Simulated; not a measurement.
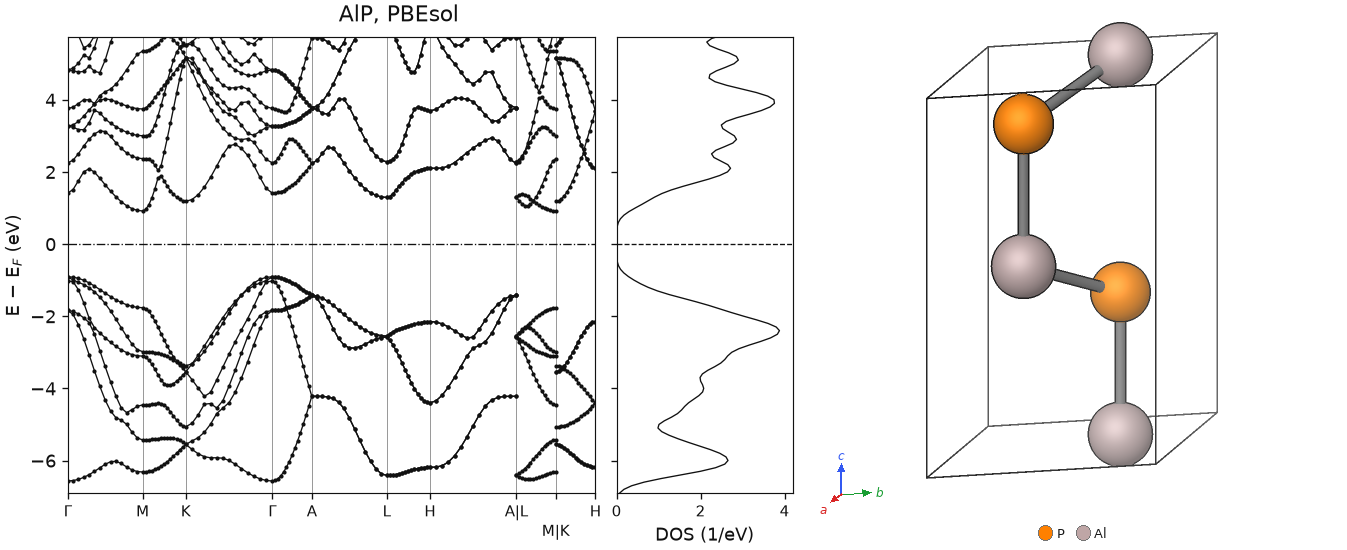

Band structure and density of states, beside the structure. Energies are counted from the Fermi level. The DOS curve is built from the levels of the k mesh with Gaussians 0.55 eV wide, which also blur the band edges; ripples of that width can come from the mesh.

Calculation on wurtzite AlP, space group P6_3mc (No. 186), 4 atoms in the cell; a = 3.863 Å, c = 6.341 Å (hexagonal axes).

PBEsol, built-in PAW, no spin polarisation, no spin-orbit coupling, 8×8×4 k mesh, 420 eV cutoff, Fermi-Dirac smearing of 0.05 eV.

Q: What does the band structure say about the gap?

A: The material is gapped. The gap along this path is 1.83 eV and indirect, from the valence-band top at Γ to the conduction-band bottom at M; the smallest direct gap is 2.32 eV, at Γ.

Q: How much do the top valence band and the lowest conduction band disperse along the path?

A: The top valence band spans 2.5 eV and the lowest conduction band 2.0 eV.

Q: Where is the tallest peak of the filled states in the window?

A: Within the window shown, the tallest peak of the filled states lies 1.5 eV under the valence-band top, at about 3.9 states per eV and cell.

Q: How many bands meet at the valence-band top?

A: Two bands meet at the valence-band top at Γ: it is doubly degenerate (spin aside). The next level lies only 0.11 eV lower.

The PAW data sets were made with another functional. LDA, GGA and most meta-GGA functionals understate gaps. The usual form of AlP is zincblende.

Timing: a run of the PBEsol band structure behind this (4 atoms in its input) took 7.4 s of wall time on one thread of Intel Xeon at 2.3 GHz. Command: `dft run input.yaml --threads 1 --pin off --max-ram 3584MiB --backend cpu --events-out ev --progress --plain --runs-dir out`. The host was shared, so the time is rough. The program was a development build.
